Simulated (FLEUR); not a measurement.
**A series of single points on Al2Cu**

System: Al2Cu (I4/mmm, 3 atoms in the cell).
Method: Kohn-Sham DFT of a periodic cell, PBEsol, all-electron, no spin polarisation (FLEUR MaX-R8.1 (later development tree)).

The 7 runs differ only in the geometry, by an even scaling of the cell at fixed fractional positions. The structure derives from a Materials Project entry.

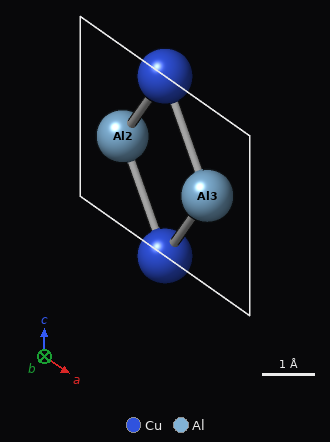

Figure 1. The structure of run 4 (ball-and-stick view of the cell of the calculation, along the b axis; atoms are numbered from 1 in the order of the input). An atom can appear more than once, as a periodic image.

## Input of run 4
```
<?xml version="1.0" encoding="UTF-8" standalone="no"?>
<fleurInput fleurInputVersion="0.39">
   <comment>
      Al2Cu                                                                                               
   </comment>
   <calculationSetup>
      <cutoffs Kmax="4.97" Gmax="15.4" GmaxXC="15.4" numbands="0"/>
      <scfLoop itmax="60" minDistance="0.00001" maxIterBroyd="15" imix="Anderson" alpha="0.05" precondParam="0.0" spinf="2.0" sdNocoIR="T"/>
      <coreElectrons ctail="T" frcor="F" kcrel="0" coretail_lmax="0"/>
      <xcFunctional name="PBEs" relativisticCorrections="F"/>
      <magnetism jspins="1"/>
      <soc l_soc="F" theta="0.0" phi="0.0" spav="F"/>
      <expertModes spex="0" secvar="F"/>
      <geometryOptimization l_f="T" forcealpha="1.0" forcemix="BFGS" epsdisp="0.0005" epsforce="0.0002"/>
      <ldaU l_linMix="F" mixParam="0.05" spinf="1.0"/>
   </calculationSetup>
   <cell>
      <bzIntegration valenceElectrons="41.0" mode="hist" fermiSmearingEnergy="0.00183747">
         <kPointListSelection listName="default-1"/>
         <!-- k-points included here -->
         <xi:include xmlns:xi="http://www.w3.org/2001/XInclude" href="kpts.xml"> </xi:include>
      </bzIntegration>
      <!-- symmetry operations included here -->
      <xi:include xmlns:xi="http://www.w3.org/2001/XInclude" href="sym.xml"> </xi:include>
      <bulkLattice scale="1.0">
         <bravaisMatrix>
            <row-1>   -3.8367818155050522     3.8367818155050522     5.3877868154903119</row-1>
            <row-2>    3.8367818155050522    -3.8367818155050522     5.3877868154903119</row-2>
            <row-3>    3.8367818155050522     3.8367818155050522    -5.3877868154903119</row-3>
         </bravaisMatrix>
      </bulkLattice>
   </cell>
   <atomSpecies>
      <species name="Copper (Cu)" element="Cu" atomicNumber="29">
         <mtSphere radius="2.24" gridPoints="763" logIncrement="0.016"/>
         <atomicCutoffs lmax="9" lnonsphr="9"/>
         <electronConfig flipSpins="F">
            <coreConfig>(1s1/2) (2s1/2) (2p1/2) (2p3/2)</coreConfig>
            <valenceConfig>(3s1/2) (3p1/2) (3p3/2) (4s1/2) (3d3/2) (3d5/2)</valenceConfig>
            <stateOccupation state="(4s1/2)" spinUp="0.500000" spinDown="0.500000"/>
         </electronConfig>
         <energyParameters s="4" p="4" d="3" f="4"/>
         <lo type="SCLO" l="0" n="3" eDeriv="0"/>
         <lo type="SCLO" l="1" n="3" eDeriv="0"/>
         <lo type="SCLO" l="1" n="3" eDeriv="1"/>
         <lo type="SCLO" l="2" n="3" eDeriv="2"/>
         <lo type="SCLO" l="3" n="4" eDeriv="2"/>
      </species>
      <species name="Aluminum (Al)" element="Al" atomicNumber="13">
         <mtSphere radius="1.97" gridPoints="675" logIncrement="0.017"/>
         <atomicCutoffs lmax="8" lnonsphr="8"/>
         <electronConfig flipSpins="F">
            <coreConfig>(1s1/2)</coreConfig>
            <valenceConfig>(2s1/2) (2p1/2) (2p3/2) (3s1/2) (3p1/2) (3p3/2)</valenceConfig>
            <stateOccupation state="(3p1/2)" spinUp="0.166667" spinDown="0.166667"/>
            <stateOccupation state="(3p3/2)" spinUp="0.333333" spinDown="0.333333"/>
         </electronConfig>
         <energyParameters s="3" p="3" d="3" f="4"/>
         <lo type="SCLO" l="0" n="2" eDeriv="0"/>
         <lo type="SCLO" l="1" n="2" eDeriv="0"/>
         <lo type="SCLO" l="2" n="3" eDeriv="2"/>
         <lo type="SCLO" l="3" n="4" eDeriv="2"/>
      </species>
   </atomSpecies>
   <atomGroups>
      <atomGroup species="Copper (Cu)">
         <relPos label="                   1">1.000/2.000 1.000/2.000 .0000000000</relPos>
         <force calculate="T" relaxXYZ="TTT"/>
      </atomGroup>
      <atomGroup species="Aluminum (Al)">
         <relPos label="                   2">1.000/4.000 -1.000/4.000 1.000/2.000</relPos>
         <relPos label="                   3">-1.000/4.000 1.000/4.000 1.000/2.000</relPos>
         <force calculate="T" relaxXYZ="TTT"/>
      </atomGroup>
   </atomGroups>
   <output dos="F" band="F" slice="F">
      <checks vchk="F" cdinf="F"/>
      <bandDOS minEnergy="-.5*Htr" maxEnergy="0.5*Htr" sigma="0.015" storeEVData="T"/>
      <vacuumDOS vacdos="F" integ="F" star="F" nstars="0" locx1="0.0" locy1="0.0" locx2="0.0" locy2="0.0" nstm="0" tworkf="0.0"/>
      <unfoldingBand unfoldBand="F" supercellX="1" supercellY="1" supercellZ="1"/>
      <plotting iplot="0" polar="F">
         <plot TwoD="T" vec1="  1.0  0.0  0.0" vec2="  0.0  1.0  0.0" vec3="  0.0  0.0  1.0" zero="  0.0  0.0  0.0" file="plot"/>
      </plotting>
      <chargeDensitySlicing numkpt="0" minEigenval="0.0" maxEigenval="0.0" nnne="0" pallst="F"/>
      <specialOutput eonly="F"/>
      <moessbauerParams electricFieldGradient="T" isomerShift="T" coreHyperfine="T" valenceHyperfine="T"/>
      <magneticCircularDichroism mcd="F" energyLo="-10.0" energyUp="0.0"/>
   </output>
  <!-- We include the file relax.xml here to enable relaxations (see documentation) -->
  <xi:include xmlns:xi="http://www.w3.org/2001/XInclude" href="relax.xml"> <xi:fallback/> </xi:include>
</fleurInput>
```

Command:
```bash
inpgen -f crystal.txt -profile fastHighL; fleur_MPI
```

Lattice vectors (Å) and fractional positions of run 4:
```
  -2.030337    2.030337    2.851094
   2.030337   -2.030337    2.851094
   2.030337    2.030337   -2.851094
Cu  0.500000  0.500000  0.000000
Al  0.250000  0.750000  0.500000
Al  0.750000  0.250000  0.500000
```

Run 6 has the same physical settings and fractional positions; its lattice vectors (Å) are:
```
  -2.057056    2.057056    2.888613
   2.057056   -2.057056    2.888613
   2.057056    2.057056   -2.888613
```

## Results, with one run withheld

| run | volume per atom (Å³) | free energy per atom, from the lowest run given (meV) |
| --- | --- | --- |
| 1 | 14.730 | 19.78 |
| 2 | 15.044 | 8.32 |
| 3 | 15.357 | 1.90 |
| 4 | 15.671 | 0.00 |
| 5 | 15.984 | 2.16 |
| 6 | 16.297 | ? |
| 7 | 16.611 | 17.02 |

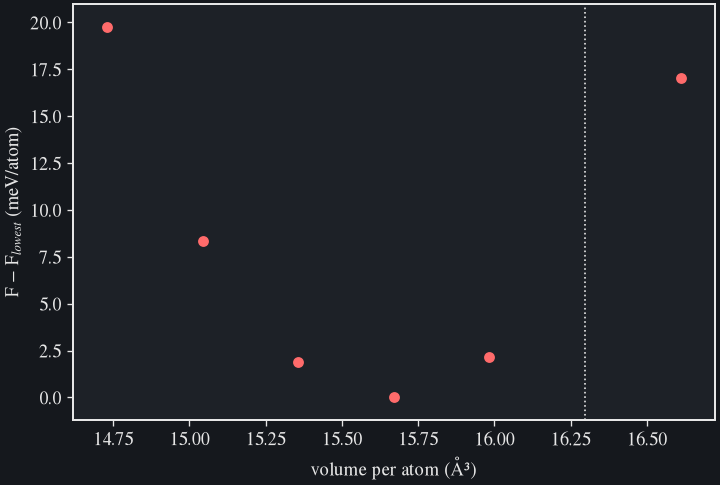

Figure 2. Free energy per atom of the runs given; the dotted line marks run 6.

Fit the runs given and predict run 6.

A cubic polynomial in V^(−2/3) (the Birch–Murnaghan form), fitted to the 6 runs given, misses them by at most 0.01 meV per atom. With x = V^(−2/3) − 0.16054 Å⁻², it reads F = 0.24717 + 668.76 x + 4.4871e+05 x² + 5.2082e+05 x³ (meV per atom). At run 6 it gives 7.94 meV per atom, and the run itself gives 7.96. The fit has its minimum at 15.655 Å³ per atom, where V d²F/dV² gives 104 GPa. Cell shape and fractional positions are held, so this is the stiffness under even scaling; the relaxed bulk modulus wasn't computed.

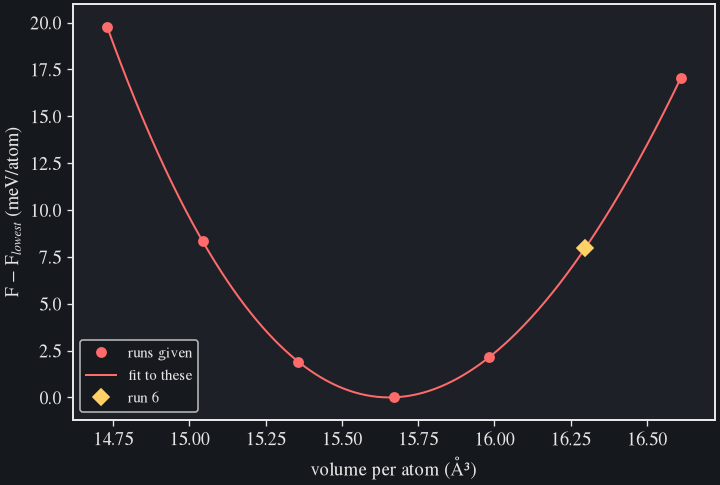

Figure 3. The fit and the withheld run.

## Output (run 6)
```
Welcome to FLEUR        (www.flapw.de)
      MaX-Release 8.1          (www.max-centre.eu)

 ========== k-point set info ==========
 Selected k-point list: default-1
 k-point list type: mesh
 9 x 9 x 9
 Number of k points: 75

 ------------Calculation Setup---------------------------
 Number of MPI-tasks      :            1
 Number of PE/node        :            1
 Number of OMP-threads    :            1
 Most efficient MPI parallelization for:
           1           3           5          15          25          75
 Additional eigenvalue parallelization possible
 Number of basis functions:          798
 Approximate size of matrices (H+S) per k-point:         0.009 GB
 --------------------------------------------------------

 Iteration:     1   Distance:      39.00942498 me/bohr^3

 Iteration:     2   Distance:      20.44104421 me/bohr^3

 Iteration:     3   Distance:       6.94592379 me/bohr^3

 Iteration:     4   Distance:       6.18509190 me/bohr^3

 Iteration:     5   Distance:       2.31629625 me/bohr^3

 Iteration:     6   Distance:       1.47621604 me/bohr^3

 Iteration:     7   Distance:       0.60212266 me/bohr^3

 Iteration:     8   Distance:       0.72852418 me/bohr^3

 Iteration:     9   Distance:       0.02520945 me/bohr^3

 Iteration:    10   Distance:       0.02277983 me/bohr^3

 Iteration:    11   Distance:       0.01243273 me/bohr^3

 Iteration:    12   Distance:       0.00172448 me/bohr^3

 Iteration:    13   Distance:       0.00173710 me/bohr^3

 Iteration:    14   Distance:       0.00008713 me/bohr^3

 Iteration:    15   Distance:       0.00001843 me/bohr^3

 Iteration:    16   Distance:       0.00001194 me/bohr^3

 Iteration:    17   Distance:       0.00000668 me/bohr^3

 ********************************************************************
 Run finished successfully
 Stop message:
   all done
 ********************************************************************
```

Wall times with 3 atoms in the input: PBEsol equation of state (6 runs), 3.8 to 4.9 min each; PBEsol single point, 5 min. They ran on one thread of Arm Neoverse V2. This isn't a like-for-like benchmark. The hosts were shared, so the times are rough.
